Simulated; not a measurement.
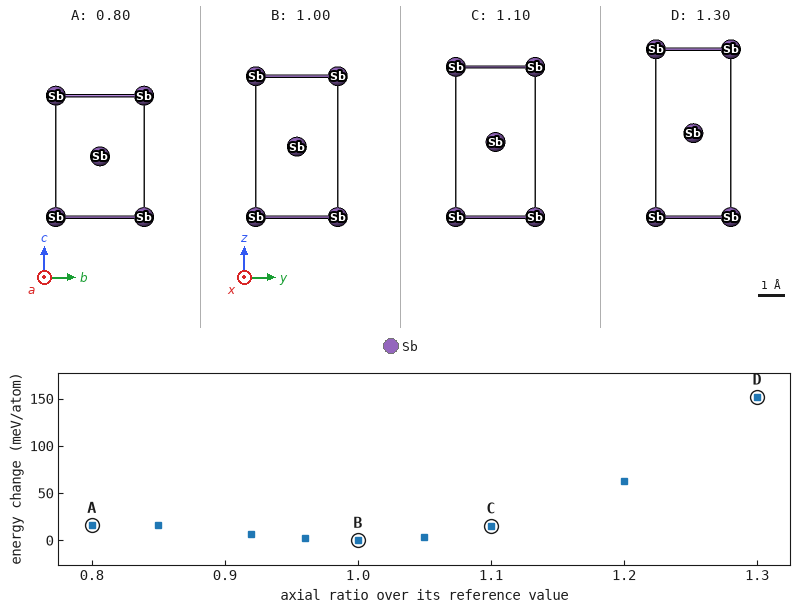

Solid Sb (I4/mmm): the ratio of the cell's length along z to its lengths across, counted as 1 for the reference, is changed at fixed volume (a c/a path), with the atoms kept at their fractional coordinates. x, y and z are the Cartesian axes of the input. The lettered frames are marked on the plot. The picture is a ball-and-stick view of the conventional cell (2 times the calculation's cell), seen along the a axis. Lengths and directions refer to the drawn axes.

Level of theory: DFT PBEsol, scalar-relativistic, plane waves, PAW. Settings: plane-wave cutoff 420 eV; k-point mesh 24 × 24 × 24; occupations gaussian; smearing width 0.15 eV; no spin polarisation. Energies (free energies at the smearing named) are counted from the cell as listed in its source, which wasn't relaxed.

Question: Read off the main features of the energy profile.

Answer: Of the computed points the lowest is at the relative ratio 1.00, 0.0 meV/atom. At the ends of the scan the energy is 15.8 meV/atom (0.80) and 151.6 meV/atom (1.30). The unrelaxed reference is under a pressure of −1.1 GPa. The distortion keeps the space group I4/mmm. At the relative ratio 1.30 the cell of the drawing goes a 3.153 → 2.889 Å, b 3.153 → 2.889 Å, c 5.424 → 6.461 Å.

Cost: 9 of the runs behind this (PBEsol single point) took 5.8 to 6.9 s of wall time each (median 5.9 s), on one thread (processor not recorded). The program was a development build.
